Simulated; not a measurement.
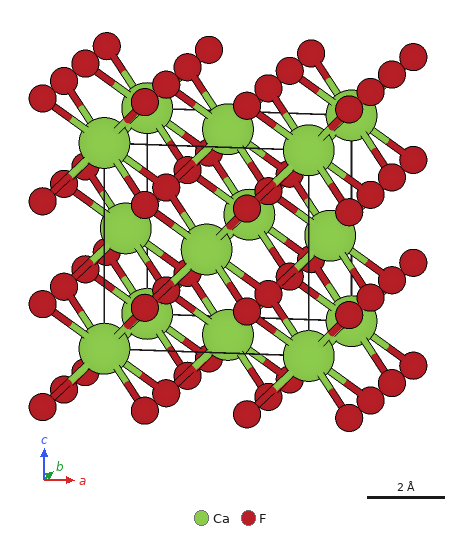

This is a symmetric starting cell of CaF$_{2}$. A ball-and-stick model of the conventional cell (4 times the calculation's cell), seen slightly off an axis. Lengths and directions refer to the drawn axes.

These are results of DFT r2SCAN, scalar-relativistic, plane waves, PAW, not measurements. Set-up: plane-wave cutoff 500 eV; k-point mesh 8 × 8 × 8; occupations gaussian; smearing width 0.02 eV; no spin polarisation.

Change: All lengths are scaled by +1.6 % (volume +5.0 %), the atoms keeping their fractional coordinates. No relaxation follows. The starting cell wasn't computed here and needn't be at equilibrium, so the pressure needn't be due to the change alone.

The input:
```yaml
crystal:
  lattice:
    - [0.0, 2.7756328125, 2.7756328125]
    - [2.7756328125, 0.0, 2.7756328125]
    - [2.7756328125, 2.7756328125, 0.0]
  atoms:
    - { symbol: Ca, position: [0.0, 0.0, 0.0] }
    - { symbol: F, position: [0.25, 0.25, 0.25] }
    - { symbol: F, position: [0.75, 0.75, 0.75] }
basis:
  ecutwfc: 500
kpoints:
  mp_grid: { grid: [8, 8, 8] }
hamiltonian:
  xc: r2scan
scf:
  occupations: { method: gaussian, width: 0.02 }
output:
  forces: true
  stress: true
  eigenvalues: true
```

Run as
```bash
dft run input.yaml --threads 1 --pin off --max-ram 1331MiB --backend cpu --events-out ev --progress --plain --runs-dir out
```

> What is the effect?

The pressure is −4.8 GPa (not all of it need come from the change, since the unchanged cell can be under pressure at this level too). All forces vanish by symmetry. Some distances before and after: Ca–F 2.365 → 2.404 Å. The space group stays Fm-3m (No. 225).

The changed structure in the same view:

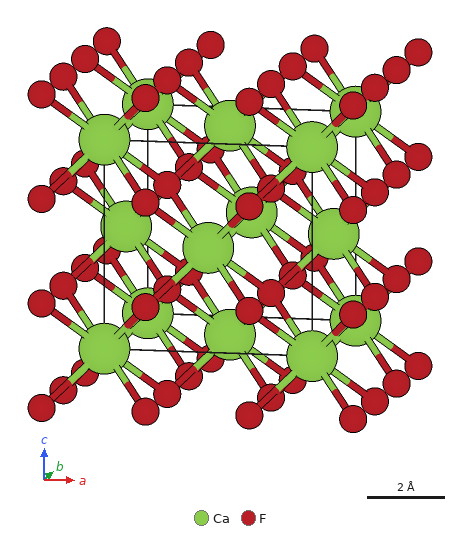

The r2SCAN single point behind this (3 atoms in its input) needed 2.7 s of wall time on one thread of Intel Xeon Platinum 8375C (Ice Lake), with a peak memory of 0.44 GiB. The host was shared, and the program was a development build.
